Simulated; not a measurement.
## InSi$_{7}$O$_{16}$: geometry relaxation (part 2 of 3)

Continued. System: InSi$_{7}$O$_{16}$ (defect cell, 24 atoms in the cell). Method: DFT, PBE, plane-wave PAW, default files, scalar-relativistic, spin-polarised; cutoff 420 eV, 3×3×3 k-mesh, Fermi–Dirac smearing of 0.01 eV, collinear spins. The structure derives from an entry of the Crystallography Open Database. It belongs to a series of runs on one base structure; here: In on a Si site, charge +0, ions relaxed.

Geometry of the input (Å; fractional positions):
```
0.0000  4.9820  6.9630
4.9820  0.0000  6.9630
4.9820  4.9820  0.0000
In 0.0086  0.0086  0.2904
Si 0.5000  0.5000  0.7990
Si 0.4240  0.8260  0.3750
Si 0.9240  0.3260  0.8750
Si 0.2500  0.2500  0.4510
Si 0.7500  0.7500  0.9510
Si 0.0760  0.6740  0.1250
Si 0.5760  0.1740  0.6250
O  0.0209  0.1573  0.0826
O  0.5209  0.6573  0.5826
O  0.3857  0.0424  0.3541
O  0.8857  0.5424  0.8541
O  0.4073  0.2709  0.4893
O  0.9073  0.7709  0.9893
O  0.2924  0.6357  0.9677
O  0.7924  0.1357  0.4677
O  0.1143  0.4576  0.2823
O  0.6143  0.9576  0.7823
O  0.0927  0.2291  0.6674
O  0.5927  0.7291  0.1674
O  0.2076  0.8643  0.3959
O  0.7076  0.3643  0.8959
O  0.4791  0.3427  0.7607
O  0.9791  0.8427  0.2607
```

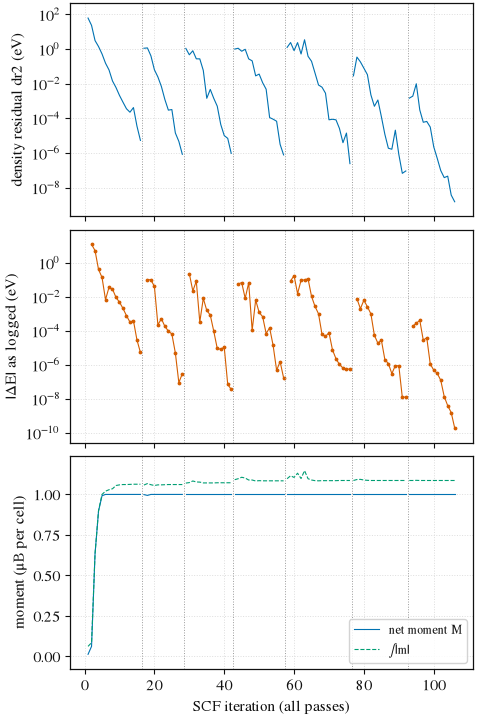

Figure 1. Convergence of the self-consistent field: density residual dr2, size of the energy change and magnetic moment against the SCF iteration. The dotted lines part the SCF passes of the relaxation: geometry steps, rejected trials and re-solves on a re-selected basis. The 7 passes take 12 to 19 iterations each, 106 in all. The net moment goes from 0.0 to 1.0 μB per cell.

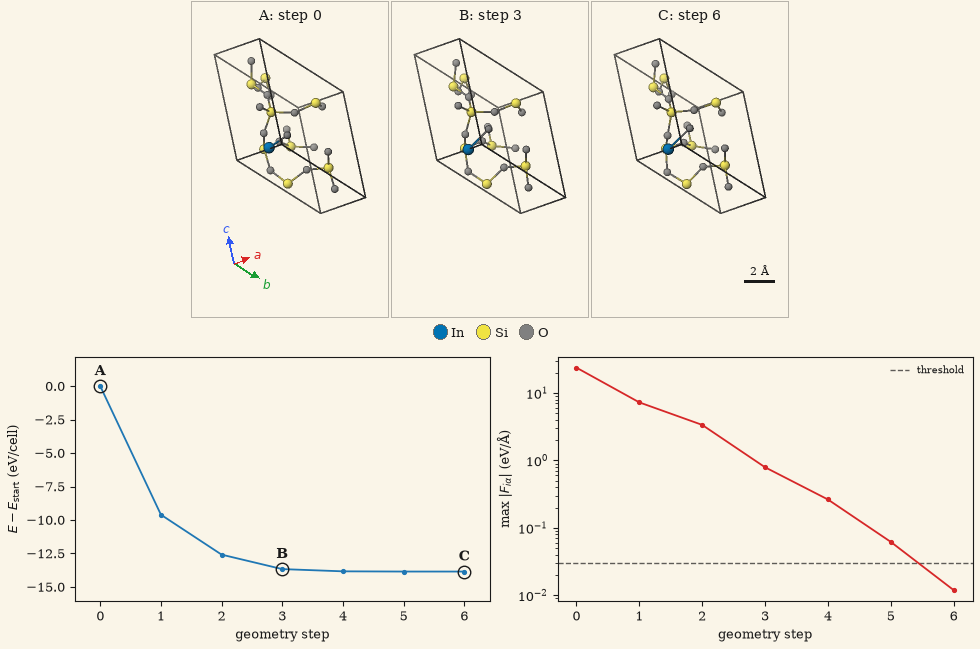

Figure 2. Frames of the relaxation (ball-and-stick view of the reduced cell, seen at an oblique angle) above the curves, on which the letters mark them (the first geometry is step 0 here and step 1 in the log).

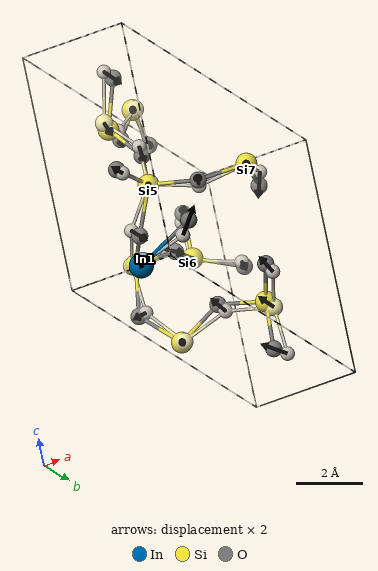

Figure 3. Start (faint) and end (solid) with the displacements as black arrows, magnified 2 times (ball-and-stick view of the reduced cell, seen at an oblique angle). After 6 geometry steps the energy has fallen by 13.850 eV per cell of the calculation. The largest force component goes from 24 to 0.012 eV/Å. O9 moves most: 0.51 Å. Largest moves by element: O 0.51 Å, Si 0.31 Å, In 0.12 Å. The cell doesn't change. Among the contacts that change: In1–O9 1.513 → 2.044 Å, In1–O21 1.576 → 2.011 Å, In1–O16 1.650 → 2.011 Å, In1–O24 1.699 → 2.044 Å. Among the angles that change: In1–O9–Si4 149.4° → 123.1°, In1–O24–Si7 144.1° → 123.1°, Si2–O22–Si4 146.6° → 127.1°. (Atoms are counted from 1 in the order of the input.)

```
NSCF: frozen V_eff on 14 k-points
the band table was solved once a step of the walk had ended and its energy, with any forces and stress, was formed, with the checks that follow a solve (15260 applications of the Hamiltonian). They found nothing against the state; the energy, forces and stress were not computed again (output.eigenvalues in the input reference)
SCF converged after 14 iterations
Magnetization: 1.0000 μB (69.0000 up, 68.0000 down)
Absolute magnetization: 1.0862 μB (∫|ρ↑−ρ↓|, with the PAW one-centre terms)
Spin contamination: 0.0012 ħ² per cell (⟨S²⟩ above its minimum at these occupations)
Per-site moments (μB) at R_I (Å): [(0.005145912946457777, 0.829517072704543), (-0.00017395520998666084, 0.6715590784543156), (-0.0007113062940026504, 0.6620828685196362), (-0.0014917680062983799, 0.6657670956112723), (-0.0006460155351940119, 0.6666637853457984), (-0.0006485465426487426, 0.6666495279463858), (-0.0014942241384149413, 0.6657807392546182), (-0.0007009010354350575, 0.6620089472359251), (0.13478944073813917, 0.6657670956112723), (0.01880032007566408, 0.6716178689368322), (0.01474747709930796, 0.6666637853457984), (0.047574899899822706, 0.6705600050132476), (0.021329588091655412, 0.6698541723293552), (0.05003523196611501, 0.673240523343128), (0.011188359472391636, 0.6762991641588092), (0.08181245220653098, 0.6620089472359251), (0.04745124614422454, 0.6705177884317475), (0.014942535640447197, 0.6666495279463858), (0.04970302948605344, 0.6732804622452699), (0.021628968886909246, 0.6699087529429772), (0.08317552442100139, 0.6620828685196362), (0.01125591856797832, 0.6763480988127077), (0.018423517811071353, 0.6715590784543156), (0.13470862878977022, 0.6657807392546182)]
Free energy (F): -19147.527332 eV
Harris-Foulkes:  -19147.527332 eV  (|F-HF|=1.01e-9)
Internal energy: -19147.522466 eV  (E = F + TS)
E sigma→0 (E₀):  -19147.524899 eV
Entropy (-TS):   -0.004865 eV (-0.203 meV/atom)
Fermi energy:    1.845038 eV
--- Per-component energies (eV) ---
  E_band       = -712.549665
  E_kinetic    = 3402.010784
  E_local      = -9886.701562  (includes V_loc(G=0)·N_el)
  E_nonlocal   = 1308.905672
  E_hartree    = 3660.455307
  E_xc         = -1787.807179
  E_vxc        = -1940.870831  (∫ρ·V_xc dr)
  E_paw        = -10293.103415  (= ΣΔE_a)
  E_vpaw       = -916.845103  (= ΣTr[D̂ρ^β])
  E_aug_tail   = 0.040797  (compensation charges beyond the density's cutoff)
  E_ewald      = -5551.322870
  E_smearing   = -0.004865  (= −TS)
  E_closure    = -0.000000  (closes the sum)
  Σ components = -19147.527332   (vs F -19147.527332, Δ=0.00e0)
--- Forces (eV/Å), atoms counted from 1 ---
  atom   1  In    -0.00018791    -0.00172650     0.00037469
  atom   2  Si    -0.00375471     0.00167234     0.00629558
  atom   3  Si     0.00326634    -0.00917174    -0.00043434
  atom   4  Si    -0.00566904     0.00188054     0.00305203
  atom   5  Si    -0.00989901     0.00039713    -0.00513990
  atom   6  Si     0.00054472    -0.01052892     0.00514174
  atom   7  Si     0.00423130    -0.00948279    -0.00691830
  atom   8  Si    -0.01196590     0.00244223    -0.00344330
  atom   9  O      0.00407494    -0.00024976     0.00680252
  atom  10  O      0.00318373     0.00626112    -0.00628193
  atom  11  O      0.00383036    -0.00053924     0.00228890
  atom  12  O      0.00154702     0.00251530     0.00056794
  atom  13  O      0.00351877    -0.00157421    -0.00018901
  atom  14  O     -0.00172642     0.00501703     0.00019552
  atom  15  O     -0.00657139     0.00122945     0.00614195
  atom  16  O      0.00322056     0.00236843    -0.00201011
  atom  17  O      0.00185036     0.00077469     0.00054620
  atom  18  O      0.00059358     0.00543479    -0.00196139
  atom  19  O      0.00300774    -0.00064212     0.00346331
  atom  20  O     -0.00252810     0.00108846     0.00179332
  atom  21  O      0.00291157     0.00302201     0.00164633
  atom  22  O      0.00208774    -0.00842306    -0.00869031
  atom  23  O      0.00640685     0.00226969     0.00396855
  atom  24  O     -0.00196516     0.00596533    -0.00720750
  max |Σ_I F_I| component: 7.94e-6 eV/Å
--- Stress (GPa, compression-positive) ---
        2.532380      -0.323302      -0.152233
       -0.323302       2.529915       0.143551
       -0.152236       0.143555       1.800706
  P = ⅓ Tr σ = 2.2877 GPa (22.877 kbar)
--- PAW observables at the nuclei: V_zz in 10²¹ V/m², potentials from the cell's mean, atoms counted from 1 ---
  atom   1  In V_zz =    -5.094454   η = 0.4576   by run symmetry: allowed   C_q = -95.0976 MHz
            electrostatic potential = -7932.734996 V   contact ρ = 1132925.194261 e/Å³   contact ρ_s (e/Å³): all electrons -0.907364, valence -0.878369
  atom   2  Si V_zz =    -0.975438   η = 0.1547   by run symmetry: allowed
            electrostatic potential = -1354.128603 V   contact ρ = 12801.951303 e/Å³   contact ρ_s (e/Å³): all electrons -0.018776, valence -0.018820
  atom   3  Si V_zz =    -1.467940   η = 0.7610   by run symmetry: allowed
            electrostatic potential = -1354.399675 V   contact ρ = 12801.683342 e/Å³   contact ρ_s (e/Å³): all electrons -0.045642, valence -0.046107
  atom   4  Si V_zz =    -1.451433   η = 0.4717   by run symmetry: allowed
            electrostatic potential = -1354.404024 V   contact ρ = 12802.153860 e/Å³   contact ρ_s (e/Å³): all electrons -0.091103, valence -0.091924
  atom   5  Si V_zz =    +0.540690   η = 0.6303   by run symmetry: allowed
            electrostatic potential = -1354.026879 V   contact ρ = 12801.359344 e/Å³   contact ρ_s (e/Å³): all electrons -0.042239, valence -0.042622
  atom   6  Si V_zz =    +0.545149   η = 0.6146   by run symmetry: allowed
            electrostatic potential = -1354.027839 V   contact ρ = 12801.364729 e/Å³   contact ρ_s (e/Å³): all electrons -0.042534, valence -0.042918
  atom   7  Si V_zz =    -1.453199   η = 0.4614   by run symmetry: allowed
            electrostatic potential = -1354.403460 V   contact ρ = 12802.152765 e/Å³   contact ρ_s (e/Å³): all electrons -0.091037, valence -0.091862
  atom   8  Si V_zz =    -1.476811   η = 0.7571   by run symmetry: allowed
            electrostatic potential = -1354.401125 V   contact ρ = 12801.683532 e/Å³   contact ρ_s (e/Å³): all electrons -0.044992, valence -0.045451
  atom   9  O  V_zz =    +5.133150   η = 0.4437   by run symmetry: allowed   C_q = -3.1750 MHz
            electrostatic potential = -618.807008 V   contact ρ = 2157.291554 e/Å³   contact ρ_s (e/Å³): all electrons +0.070612, valence +0.304269
  atom  10  O  V_zz =    +8.811693   η = 0.3029   by run symmetry: allowed   C_q = -5.4502 MHz
            electrostatic potential = -618.562526 V   contact ρ = 2154.290843 e/Å³   contact ρ_s (e/Å³): all electrons +0.014725, valence +0.046919
  atom  11  O  V_zz =    +9.453117   η = 0.1469   by run symmetry: allowed   C_q = -5.8470 MHz
            electrostatic potential = -618.483087 V   contact ρ = 2153.727278 e/Å³   contact ρ_s (e/Å³): all electrons +0.014633, valence +0.039842
  atom  12  O  V_zz =    +8.638667   η = 0.2179   by run symmetry: allowed   C_q = -5.3432 MHz
            electrostatic potential = -618.367200 V   contact ρ = 2154.211100 e/Å³   contact ρ_s (e/Å³): all electrons +0.033866, valence +0.116075
  atom  13  O  V_zz =    +9.438148   η = 0.0228   by run symmetry: allowed   C_q = -5.8377 MHz
            electrostatic potential = -618.410782 V   contact ρ = 2153.771540 e/Å³   contact ρ_s (e/Å³): all electrons +0.011261, valence +0.048164
  atom  14  O  V_zz =    +8.086095   η = 0.2245   by run symmetry: allowed   C_q = -5.0014 MHz
            electrostatic potential = -618.357143 V   contact ρ = 2154.580374 e/Å³   contact ρ_s (e/Å³): all electrons +0.025692, valence +0.112291
  atom  15  O  V_zz =    +8.206206   η = 0.3411   by run symmetry: allowed   C_q = -5.0757 MHz
            electrostatic potential = -618.449640 V   contact ρ = 2154.686322 e/Å³   contact ρ_s (e/Å³): all electrons -0.005781, valence +0.013658
  atom  16  O  V_zz =    +7.046842   η = 0.2950   by run symmetry: allowed   C_q = -4.3586 MHz
            electrostatic potential = -619.076562 V   contact ρ = 2156.245349 e/Å³   contact ρ_s (e/Å³): all electrons +0.044693, valence +0.185861
  atom  17  O  V_zz =    +8.649867   η = 0.2156   by run symmetry: allowed   C_q = -5.3501 MHz
            electrostatic potential = -618.368276 V   contact ρ = 2154.202349 e/Å³   contact ρ_s (e/Å³): all electrons +0.033671, valence +0.115674
  atom  18  O  V_zz =    +9.443804   η = 0.1489   by run symmetry: allowed   C_q = -5.8412 MHz
            electrostatic potential = -618.483626 V   contact ρ = 2153.732669 e/Å³   contact ρ_s (e/Å³): all electrons +0.014957, valence +0.040499
  atom  19  O  V_zz =    +8.089501   η = 0.2241   by run symmetry: allowed   C_q = -5.0035 MHz
            electrostatic potential = -618.357496 V   contact ρ = 2154.578310 e/Å³   contact ρ_s (e/Å³): all electrons +0.025329, valence +0.111355
  atom  20  O  V_zz =    +9.423095   η = 0.0244   by run symmetry: allowed   C_q = -5.8284 MHz
            electrostatic potential = -618.409002 V   contact ρ = 2153.780586 e/Å³   contact ρ_s (e/Å³): all electrons +0.011381, valence +0.048802
  atom  21  O  V_zz =    +7.021834   η = 0.3006   by run symmetry: allowed   C_q = -4.3432 MHz
            electrostatic potential = -619.070547 V   contact ρ = 2156.255679 e/Å³   contact ρ_s (e/Å³): all electrons +0.045484, valence +0.189023
  atom  22  O  V_zz =    +8.215463   η = 0.3399   by run symmetry: allowed   C_q = -5.0814 MHz
            electrostatic potential = -618.450205 V   contact ρ = 2154.682886 e/Å³   contact ρ_s (e/Å³): all electrons -0.005658, valence +0.013892
  atom  23  O  V_zz =    +8.812910   η = 0.3010   by run symmetry: allowed   C_q = -5.4510 MHz
            electrostatic potential = -618.563778 V   contact ρ = 2154.292148 e/Å³   contact ρ_s (e/Å³): all electrons +0.014317, valence +0.045868
  atom  24  O  V_zz =    +5.127902   η = 0.4444   by run symmetry: allowed   C_q = -3.1717 MHz
            electrostatic potential = -618.806889 V   contact ρ = 2157.291599 e/Å³   contact ρ_s (e/Å³): all electrons +0.070552, valence +0.304060
--- Band table (eV; the first three rows and the last of 28) ---
  k-point 0 ↑: bands = ["-17.5294", "-16.7579", "-16.7259", "-16.6890", "-16.5531", "-16.5374", "-15.6895", "-15.6439", "-15.6107", "-15.5819", "-15.5648", "-15.5517", "-15.1434", "-15.0495", "-14.8838", "-14.8462", "-9.9448", "-9.9227", "-9.8808", "-9.8384", "-9.8169", "-7.1009", "-5.5709", "-5.3324", "-5.3316", "-5.1414", "-4.9633", "-3.7052", "-3.6779", "-3.5780", "-3.4451", "-3.1378", "-3.1233", "-2.9288", "-1.9541", "-1.7214", "-1.5213", "-1.3027", "-1.1869", "-1.1376", "-1.0977", "-1.0487", "-0.8558", "-0.7240", "-0.5164", "-0.4544", "-0.4470", "-0.3714", "-0.0885", "0.0196", "0.1097", "0.2841", "0.3296", "0.4405", "0.4727", "0.4760", "0.5365", "0.5615", "0.6128", "1.0354", "1.1323", "1.1583", "1.2284", "1.2355", "1.3731", "1.4370", "1.6070", "1.6667", "1.6947", "6.4870", "8.9367", "10.1493", "10.2104", "10.5452", "10.6839", "10.8297", "11.0467", "11.1503", "11.2149", "11.2813", "11.4300", "11.5342", "11.7443", "11.8286", "12.0399", "12.0657", "12.3006", "12.3840", "12.4699", "12.7814", "12.8545", "13.2431", "13.3204"]
  k-point 1 ↑: bands = ["-17.4157", "-17.0746", "-16.8990", "-16.6032", "-16.3865", "-16.2662", "-15.8178", "-15.6595", "-15.6195", "-15.6124", "-15.5652", "-15.5514", "-15.1024", "-15.0548", "-14.8793", "-14.8517", "-9.9464", "-9.9235", "-9.8832", "-9.8413", "-9.8190", "-6.8240", "-6.1622", "-5.7078", "-5.1958", "-4.7766", "-4.5293", "-3.9367", "-3.5468", "-3.4919", "-3.3583", "-3.2484", "-3.2054", "-2.9997", "-1.9433", "-1.8703", "-1.7665", "-1.2992", "-1.1911", "-1.1179", "-0.9993", "-0.9115", "-0.8173", "-0.6950", "-0.5728", "-0.4117", "-0.3349", "-0.1989", "-0.1359", "-0.0122", "0.1374", "0.1889", "0.3034", "0.3772", "0.4472", "0.4981", "0.5834", "0.6578", "0.7331", "0.9144", "1.0091", "1.0769", "1.2380", "1.3234", "1.3910", "1.4624", "1.5338", "1.5940", "1.6369", "6.9590", "8.7291", "9.8216", "10.0100", "10.5225", "10.7046", "10.7959", "11.0238", "11.1209", "11.3657", "11.4202", "11.4970", "11.5953", "11.7831", "11.8647", "12.1086", "12.1612", "12.2887", "12.4765", "12.5930", "12.6651", "12.7976", "12.9803", "13.2292"]
  k-point 2 ↑: bands = ["-17.4267", "-17.0381", "-16.8723", "-16.6975", "-16.3815", "-16.2389", "-15.7448", "-15.6864", "-15.6456", "-15.6071", "-15.5791", "-15.5561", "-15.0898", "-15.0630", "-14.8886", "-14.8437", "-9.9443", "-9.9233", "-9.8839", "-9.8428", "-9.8185", "-6.8112", "-6.1453", "-5.8249", "-5.0428", "-4.7805", "-4.5967", "-3.9387", "-3.6429", "-3.4561", "-3.3495", "-3.2261", "-3.1539", "-2.9827", "-1.9874", "-1.9010", "-1.6809", "-1.3693", "-1.2923", "-1.1398", "-0.8984", "-0.8418", "-0.8045", "-0.6447", "-0.5774", "-0.4498", "-0.4010", "-0.2785", "-0.0312", "-0.0005", "0.1596", "0.2340", "0.2794", "0.3399", "0.4255", "0.4634", "0.5374", "0.6770", "0.8639", "0.9200", "1.0518", "1.1222", "1.1328", "1.2916", "1.3257", "1.3991", "1.5322", "1.6551", "1.7087", "6.9351", "8.7552", "9.7804", "9.9828", "10.2899", "10.6260", "10.9262", "10.9700", "11.1261", "11.2936", "11.4173", "11.5302", "11.6433", "11.8157", "11.8569", "11.9610", "12.1112", "12.3789", "12.4623", "12.7240", "12.8089", "12.8930", "13.0311", "13.1611"]
```

The run behind this (24 atoms in its input) took 4.9 min (wall time) on 4 threads of Arm Neoverse V2, with a peak memory of 1.6 GiB. Command: `dft run input.yaml --threads 4 --pin off --max-ram 8192MiB --backend cpu --events-out ev --progress --plain --runs-dir out`. The host was shared, and the program was a development build.
